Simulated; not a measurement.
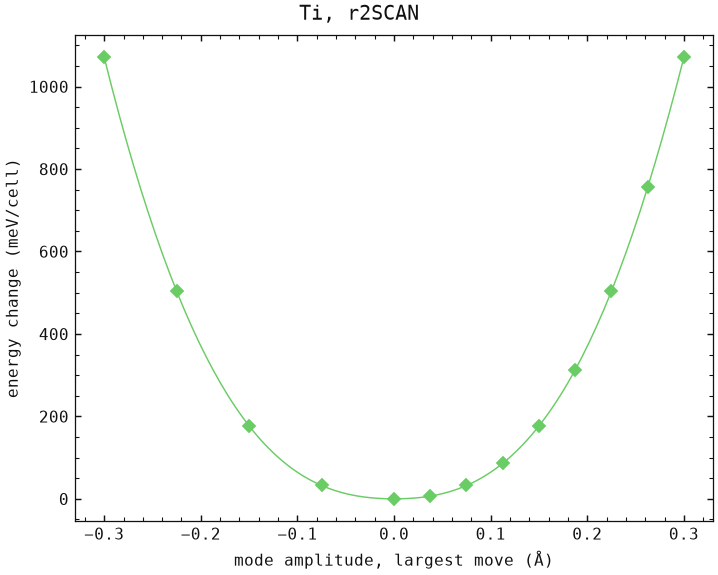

Plotted: energy change against mode amplitude for Ti, space group Fm-3m (No. 225).

Cell as given: a = 2.906 Å, b = 2.906 Å, c = 5.034 Å, α = 73.22°, β = 73.22°, γ = 60.00°; 2 atoms.

Method: a normal mode of the cell frozen into a crystal at growing amplitude, by plane-wave density functional theory with PAW datasets, free energies less that of the undisturbed cell; scalar-relativistic. Level: r2SCAN, no spin polarisation.

wave cutoff 500 eV; k mesh 24×24×24; occupations Gaussian; smearing width 0.15 eV; k shift (0, 0, 0) (mesh steps); start relaxed.

The points at mode amplitude −0.225, −0.075, 0.15 and 0.3 follow from computed ones by symmetry.

The numbers behind the figure:

| mode amplitude, largest move (Å) | energy change (meV/cell) |
| --- | --- |
| −0.3000 | 1070.9 |
| −0.2250 | 503.6 |
| −0.1500 | 176.8 |
| −0.0750 | 32.3 |
| 0.0000 | 0.0 |
| 0.0375 | 6.5 |
| 0.0750 | 32.3 |
| 0.1125 | 86.2 |
| 0.1500 | 176.8 |
| 0.1875 | 312.9 |
| 0.2250 | 503.6 |
| 0.2625 | 755.5 |
| 0.3000 | 1070.9 |

Time and hardware: 9 of the runs behind this (r2SCAN single point; inputs of 2 atoms) took 19 to 24 s of wall time each (median 19 s), on 2 threads of Intel Xeon 6975P-C (Granite Rapids). The hosts were shared, and the program was a development build.
